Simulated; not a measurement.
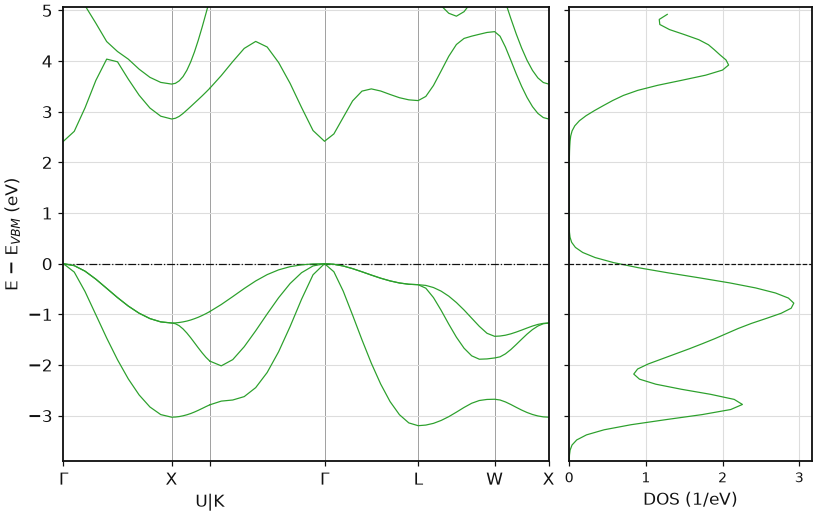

Band structure and density of states of zincblende MgTe, space group F-43m, 2 atoms in the primitive cell, relaxed with r2SCAN (cubic a = 6.466 Å). Computed with an electronic-structure code: PBE, built-in PAW set, no spin polarisation, no spin-orbit coupling, 8×8×8 k mesh, 420 eV cutoff, Fermi-Dirac smearing of 0.02 eV. Energies are counted from the top of the valence band. The DOS curve is built from the levels of the k mesh with Gaussians 0.55 eV wide, which also blur the band edges; ripples of that width can come from the mesh.

The bands leave a gap. The gap along this path is 2.42 eV and direct: both edges lie at Γ. Three bands meet at the valence-band top at Γ: it is triply degenerate (spin aside). The top valence band spans 1.4 eV and the lowest conduction band 2.2 eV. The direct gaps are 2.42 eV at Γ, 4.03 eV at X and 6.01 eV at W.

Spin-orbit coupling is left out, which matters for Te. LDA, GGA and most meta-GGA functionals understate gaps. The usual form of MgTe is wurtzite or NiAs-type.

The PBE band structure behind this (2 atoms in its input) needed 6 s of wall time on 2 threads of Arm Neoverse N1, with a peak memory of 0.4 GiB. The host was shared, so the time is rough. The program was a development build.
